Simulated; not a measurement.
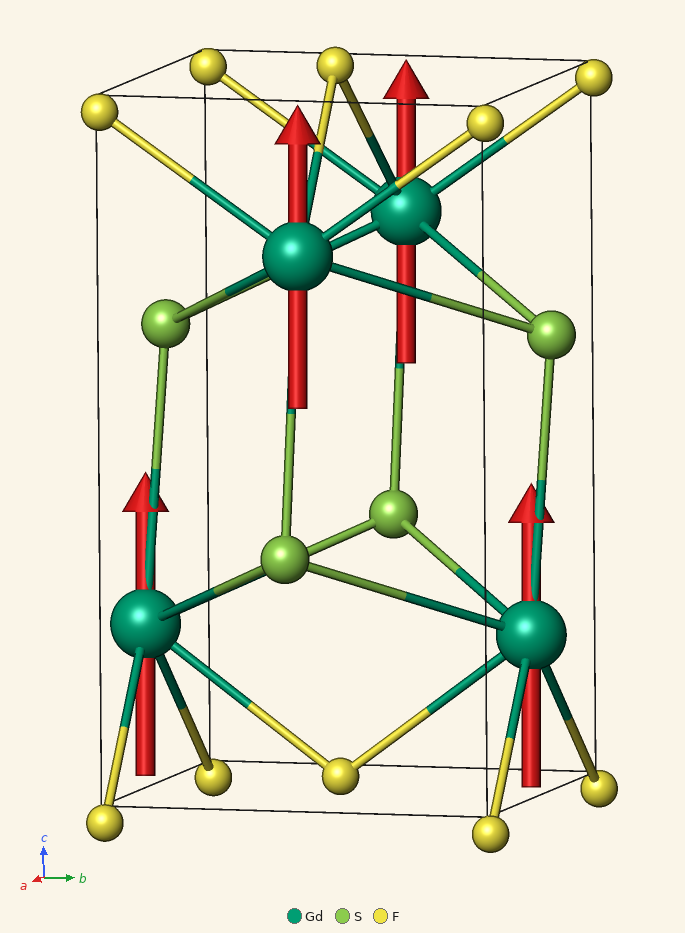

The image is a ball-and-stick drawing of a crystal, viewed slightly off an axis. The simulation cell is outlined; an atom on or near a face, edge or corner is repeated at each equivalent position. Arrows are the site magnetic moments above 0.25 μB (those induced on non-metal atoms are left out); longer means larger, and red and blue are up and down (without spin-orbit coupling the axis itself is arbitrary).

This is the state reached for GdSF. Method: DFT PBE, scalar-relativistic, plane waves, PAW; plane-wave cutoff 420 eV, k-grid 8×8×4, Gaussian smearing of 0.05 eV, collinear spins.

Question: What is the magnetic arrangement?

Answer: Ferromagnetic (within this cell). Site moments: 2 Gd +6.8 μB. The net spin moment of the whole cell is 14.0 μB, including what lies between the atoms and on sites without an arrow.

The initial geometry was a structure as deposited in the Crystallography Open Database. The cell was then strained or its atoms displaced on purpose. The program was used for an electronic-structure calculation on it.

At this level of theory the cell isn't at rest (force components up to 1.1 eV/Å), so its distances can differ from those at equilibrium, the more so the softer the solid, and its magnetic state may change on relaxation.

Run time: the PBE single point behind this (6 atoms in its input) took 1.9 min (wall time) on 4 threads of Arm Neoverse V2, with a peak memory of 1.4 GiB. Command: `dft run input.yaml --threads 4 --pin off --max-ram 8192MiB --backend cpu --events-out ev --progress --plain --runs-dir out`. The host was shared with other jobs. The program was a development build.
